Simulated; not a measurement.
**TiCl2: densities and their changes**

Space group P-3m1; the calculation finds a residual pressure of about −3 GPa at this fixed cell. It comes out metallic at this level (no spin, no Hubbard term), which in such compounds can be an artefact.

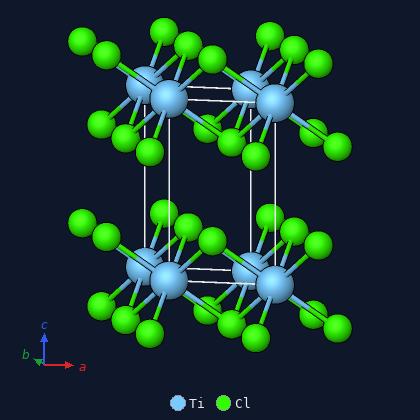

The conventional cell.

```
Ti Cl
1.0
     3.56100    0.00000    0.00000
    -1.78050    3.08392    0.00000
     0.00000    0.00000    5.87500
Ti Cl
1 2
Direct
  0.00000 0.00000 0.00000
  0.33333 0.66667 0.25000
  0.66667 0.33333 0.75000
```

Level of theory: DFT PBE, scalar-relativistic, plane waves, PAW.

Core electrons are frozen (PAW), so the maps are meaningful between the atoms, not at the nuclei.

Part 1: Bonding charge

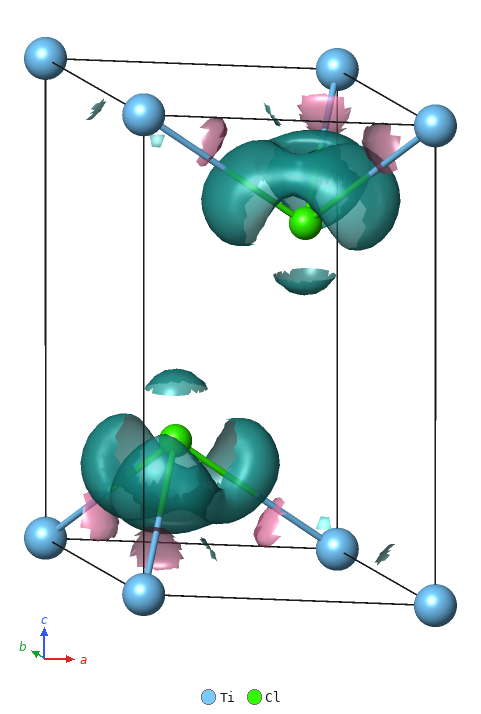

Bonding charge density, ρ(crystal) − Σ ρ(neutral atoms): teal surfaces at +0.03 and pink ones at −0.03 e/Å³, in the conventional cell seen slightly off an axis (the regions close to the nuclei are left out). Cores are masked to 1.0 Å (Ti) and 0.7 Å (Cl).

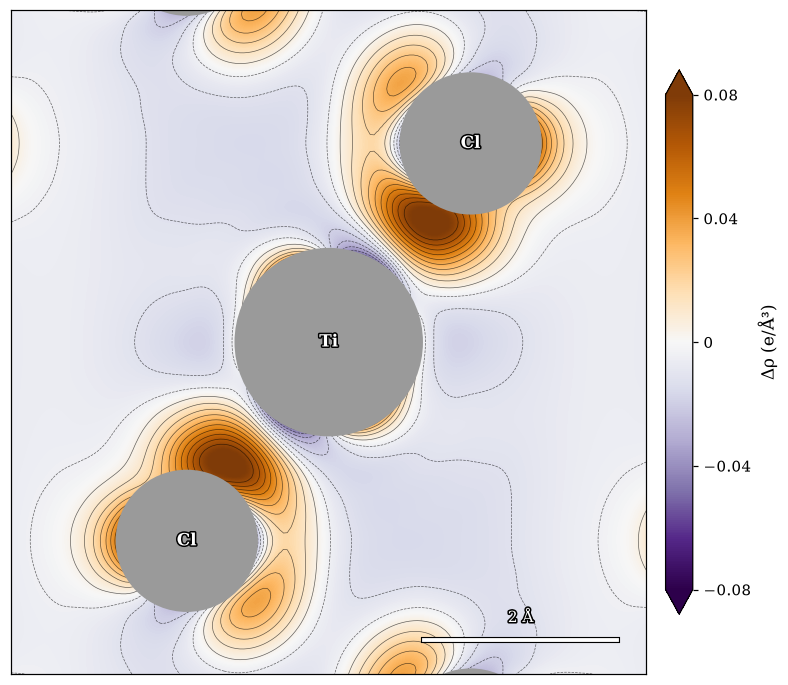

Second picture: a map on the (110) plane of the conventional cell, with grey discs over the atomic cores.

> Where does charge go when the atoms form this crystal?

Cl–Ti (2.53 Å): Δρ is +0.03 e/Å³ at the midpoint.
- Ti–Ti (3.56 Å): Δρ is −0.007 e/Å³ at the midpoint (this contact isn't in the plane drawn).
- Over the whole cell, outside the masked cores, the largest gain, 0.09 e/Å³, lies 0.9 Å from a chlorine nucleus, and the largest loss lies at the edge of the masked core of Ti.
- In all about 0.16 e an atom is rearranged against the free atoms.
- Bader charges: Ti +1.50 and Cl −0.75 e.

Part 2: One group of states

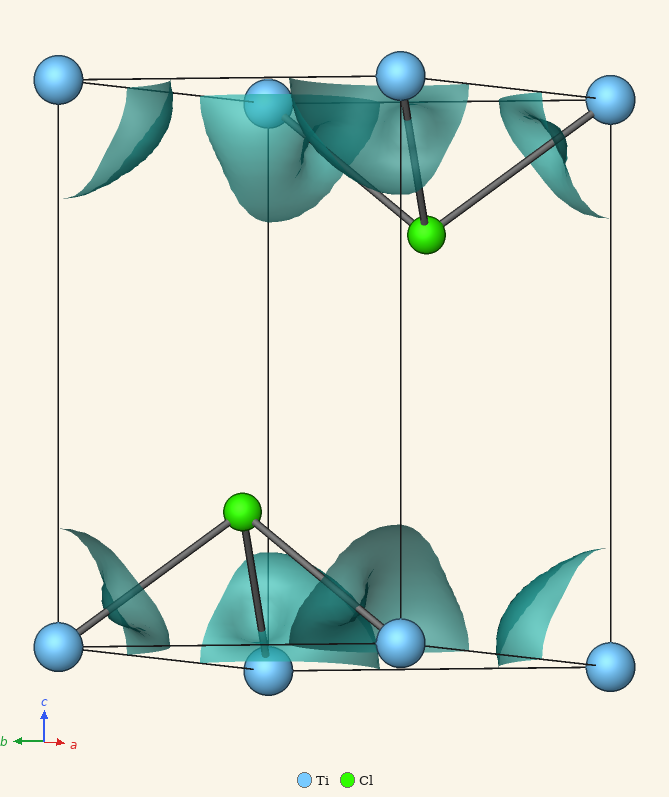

Density of the Kohn–Sham states from −0.25 to +0.25 eV about the Fermi level (the states at the Fermi level), scaled to one electron a cell: teal surface at 0.03 1/Å³, in the conventional cell seen at an oblique angle.

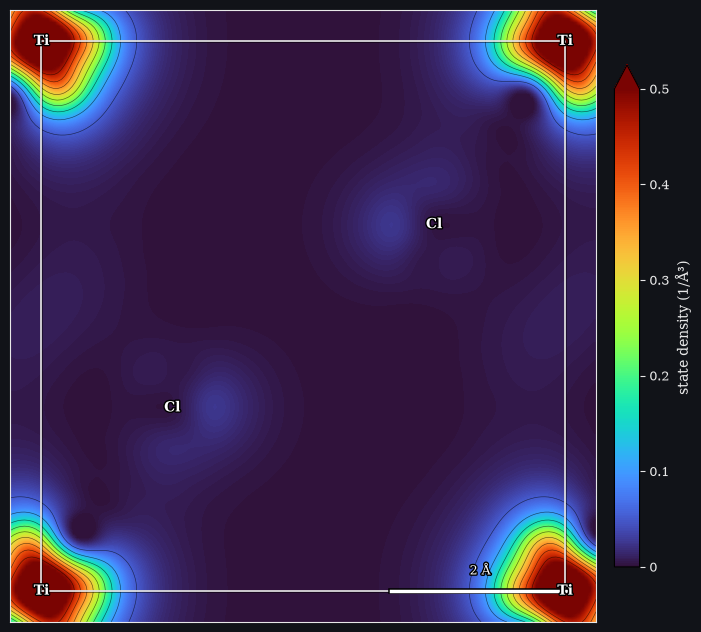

Also shown: a map on the (110) plane of the conventional cell.

> Which atoms and orbitals make up these states?

Löwdin projections on the PAW files' atomic orbitals give Ti 3d (95 %). In space (atomic cells sized by Bader volumes) the density divides as Ti about 70 % and Cl about 30 %. The two measures disagree here: the projection uses a minimal set of atomic orbitals, while the spatial cells share out diffuse density by volume. It nearly vanishes midway along the shortest Cl–Ti contact. Little of the density lies between the atoms' surroundings.

Part 3: Change of volume

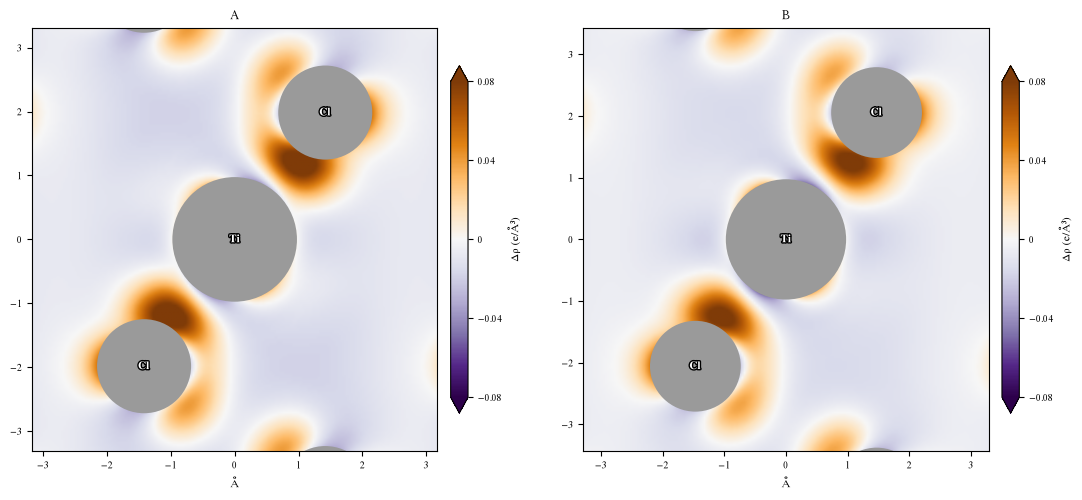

TiCl2: deformation density on the (110) plane of the conventional cell at two volumes, with the same fractional coordinates and one colour scale. Grey discs cover the cores. Panel A has 90 % of the volume of panel B.

> How do bonds, bonding charge and pressure respond to this change of volume?

From B to A, Cl–Ti goes from 2.53 to 2.44 Å, and Δρ at its midpoint from +0.03 to +0.04 e/Å³.
- The pressure is −3.4 GPa in B and 3.4 GPa in A.
- Bader charges stay at Ti +1.50 and Cl −0.75 e.
- The rearranged charge is 0.16 e an atom in B and 0.16 e in A.
- The scaled cell isn't relaxed: forces reach 0.5 eV/Å.

Part 4: Doping

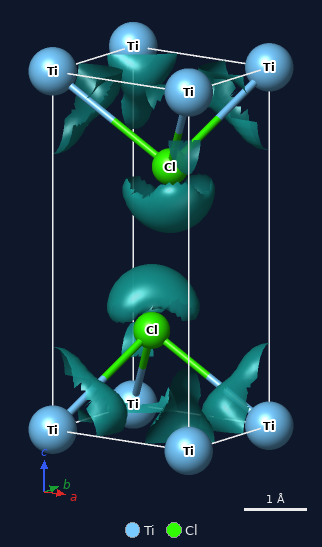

Where the extra electron sits when 0.25 electron is added to the 3-atom cell of the calculation (uniform compensating background, atoms fixed); the change of density for each carrier, counted positive where the carrier is: teal surfaces at +0.03, none at −0.03 1/Å³, in the conventional cell seen slightly off an axis (the regions close to the nuclei are left out). Cores are masked to 1.0 Å (Ti) and 0.7 Å (Cl).

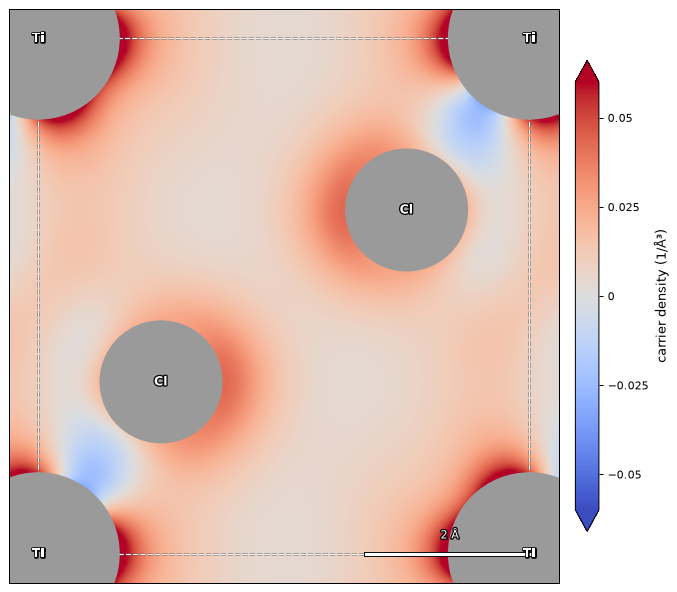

The same field as a map on the (110) plane of the conventional cell, with grey discs over the atomic cores.

> Describe the change of density.

Summed over atomic cells sized by the Bader volumes, the added electron divides as Cl about 65 % and Ti about 35 %; the most favoured element is Ti, which fills 20 % of the volume.
- Over the whole cell, outside the cores, it is densest at the edge of the masked core of Ti.
- The counter-flow of charge adds up to under 0.1 e for each carrier.
- These are shares of the net change, screening included; the states that take the carrier can be more concentrated.
- This is very heavy doping, far beyond the dilute limit.

Part 5: Putting it together

Charge passes from Ti (Pauling electronegativity 1.54) to Cl (3.16), the direction that the scale predicts; the Bader charges fall short of whole formal charges, as they usually do. The two pressures give a mean stiffness −ΔP/Δln V of about 65 GPa over this range, with the atoms held at their fractional positions.

Run times: 25 s (base cell), 4.7 s (state densities), 27 s (scaled cell) and 23 s (electron), on 1 thread of Arm Neoverse V1, with other jobs on the host.
